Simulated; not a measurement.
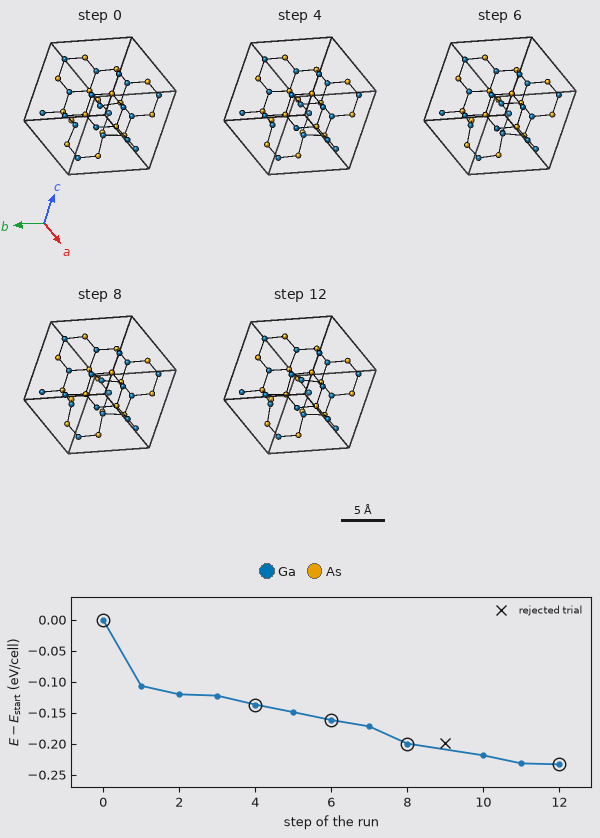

Frames of a relaxation of a defect cell of composition Ga16As15 (cell charge +1), marked on the history of the run. Style: ball-and-stick. Shown: the cell of the calculation (origin shifted), from a free direction.

All numbers below come from DFT PBEsol, scalar-relativistic, plane waves, PAW. Set-up: plane-wave cutoff 420 eV; k-point mesh 2 × 2 × 2; occupations gaussian; smearing width 0.02 eV; mesh shifted by (0.5, 0.5, 0.5); collinear spin; atoms relaxed in a fixed cell; force threshold 0.03 eV/Å; at most 40 steps.

Describe the path.

Answer. The atom that moves furthest is a Ga atom (0.63 Å along +c). By element the largest moves are Ga 0.63 Å, As 0.20 Å. The cell doesn't change. Among the contacts that change: As–Ga 2.506 → 2.617 Å, As–Ga 2.518 → 2.413 Å, As–Ga 2.486 → 2.406 Å, As–Ga 2.533 → 2.496 Å. Among the angles between lasting bonds that change: Ga–As–Ga 114.3° → 97.7°, Ga–As–Ga 113.0° → 97.7°, Ga–As–Ga 114.5° → 99.5°. After 11 accepted moves (12 points after the start) the energy has fallen by 0.233 eV per cell of the calculation. Largest force component: 0.31 eV/Å at the start, 0.019 eV/Å at the end. The line search rejected the trial step at point 9 of the run, counted from 0. The forces were under the threshold at step 2 (counted from 0), but the run went on from there. The program noted that the starting moments weren't kept. From step 0 to 4: a Ga atom moves most (0.32 Å), energy −0.137 eV per cell of the calculation. From step 4 to 6: a Ga atom moves most (0.27 Å), energy −25.0 meV per cell of the calculation. From step 6 to 8: a Ga atom moves most (0.25 Å), energy −38.0 meV per cell of the calculation. From step 8 to 12: a Ga atom moves most (0.22 Å), energy −33.5 meV per cell of the calculation.

```tsv
step	E − E(0), meV/atom	largest force component, eV/Å	note
0	0.00	0.3111	
1	-3.43	0.0902	
2	-3.87	0.0276	
3	-3.94	0.0394	
4	-4.41	0.1159	
5	-4.80	0.1299	
6	-5.21	0.0756	
7	-5.54	0.0769	
8	-6.44	0.0888	
9	-6.39	0.2070	rejected
10	-7.05	0.0639	
11	-7.47	0.0352	
12	-7.52	0.0194
```

Limits of the set-up: the cell is charged, on a uniform background, and energies carry no finite-size correction.

Run time: a run of the PBEsol relaxation behind this (31 atoms in its input) took 8.1 min of wall time on 8 threads of Arm Neoverse V2, with a peak memory of 6.4 GiB. Launch command: `dft run input.yaml --threads 8 --pin off --max-ram 16384MiB --backend cpu --events-out ev --progress --plain --runs-dir out`. The host was shared, so the time is rough. The program was a development build.
